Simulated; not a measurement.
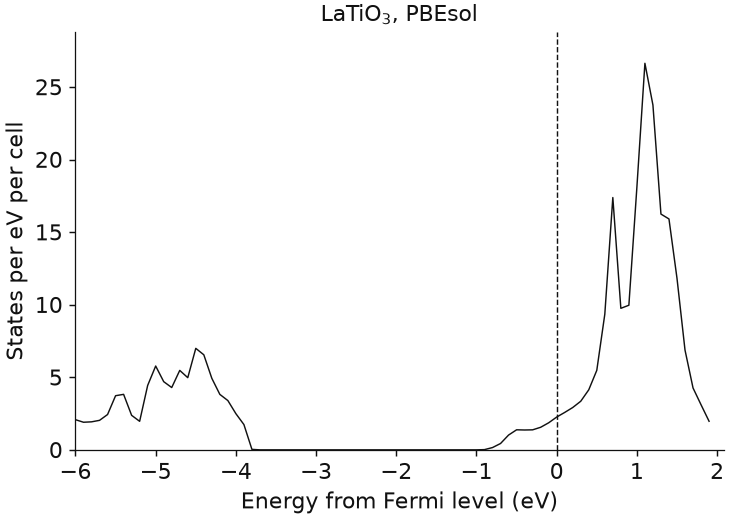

Density of states. Energies are counted from the Fermi level.

Structure: cubic perovskite-type LaTiO$_{3}$, space group Pm-3m (No. 221), 5 atoms in the cell; cubic a = 3.920 Å.

Method: PBEsol, built-in PAW, no spin polarisation, no spin-orbit coupling, 6×6×6 k mesh in the self-consistent step, 420 eV cutoff, Fermi-Dirac smearing of 0.05 eV.

Metal or insulator, and how many states lie at the Fermi level?

It is a metal. The density of states is about 2.2 per eV and cell at the Fermi level (mean within 0.1 eV) and changes fast nearby: within 0.3 eV it runs from 1.4 to 3.3 per eV and cell.

The density of states comes from the program's own step for it, whose mesh and broadening can differ from those of the self-consistent step. An odd number of electrons without spin polarisation forces a metal; a magnetic or distorted state may lie lower. Semilocal functionals often make such compounds metallic where correlation or magnetic order opens a gap, which also shifts bond lengths. The PAW data sets were made with another functional. The k mesh is thin for a metal, so its Fermi level is uncertain. Most measured crystals of this composition in the Crystallography Open Database have another space group (No. 62). The k mesh is thin for a density of states, so fine features aren't converged.

Run time: a run of the calculation behind this (5 atoms in its input) took 4.3 s of wall time on 2 threads of Arm Neoverse N1, with a peak memory of 0.37 GiB. Launch command: `dft run input.yaml --threads 2 --pin off --max-ram 5632MiB --backend cpu --events-out ev --progress --plain --runs-dir out`. The host was shared, so the time is rough. The program was a development build.
